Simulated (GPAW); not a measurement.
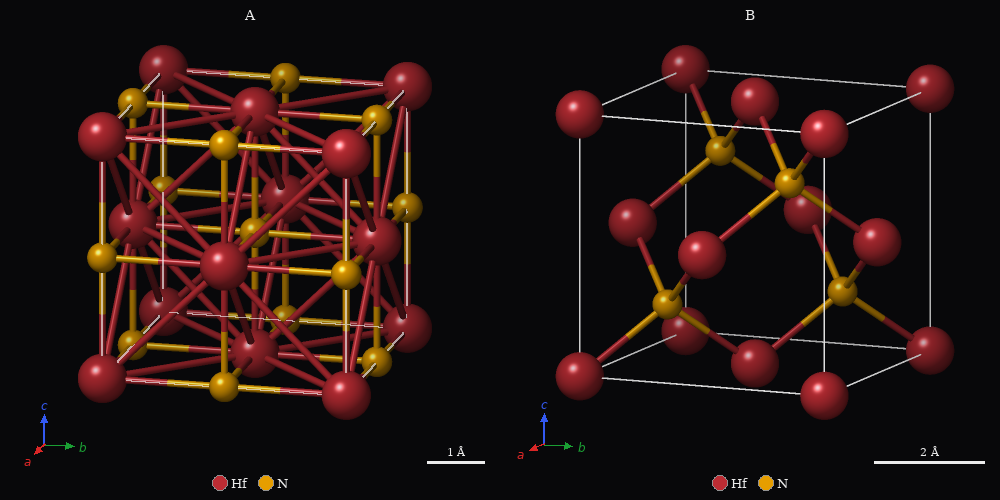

Two structures of HfN, each relaxed (cell and atoms) at zero pressure; conventional cells in solid outline, small ones repeated, each panel with its own scale. Alike in all runs: GPAW 26.7.0; functional PBEsol; dispersion D3(BJ); potentials PAW data sets generated in the run's folder for this functional; cutoff 800 eV; occupations fermi-dirac, width 0.05 eV; no spin polarisation; no spin-orbit coupling.

Question: Name the structure in each panel.

Answer: A: rock salt (NaCl type), Fm-3m; B: zinc blende type, F-43m.

Question: Which of these is lowest in energy, and how far above it do the others lie?

Answer: A, then B (+448 meV/atom), static energies at zero smearing.

Question: Collect the results in a table.

Answer:
| panel | space group | E − E(lowest) (meV/atom) | volume (Å³/atom) |
| --- | --- | --- | --- |
| A | Fm-3m | 0 | 11.2 |
| B | F-43m | 448 | 14.2 |

The starts are database entries or structure types tried for this composition, and the most stable form need not be among them.

Caveat: the grids may change between steps; spin-orbit coupling is left out, which matters for Hf, if less for volumes and forces than for levels.

Of two timed runs behind this (PBEsol+D3(BJ) cell relaxation; inputs of 2 atoms), the shorter needed 30 s of wall time and the longer 51 s, on one thread of AMD EPYC 9R45 (Zen 5) or Arm Neoverse V2. The hosts were shared, so the times are rough.
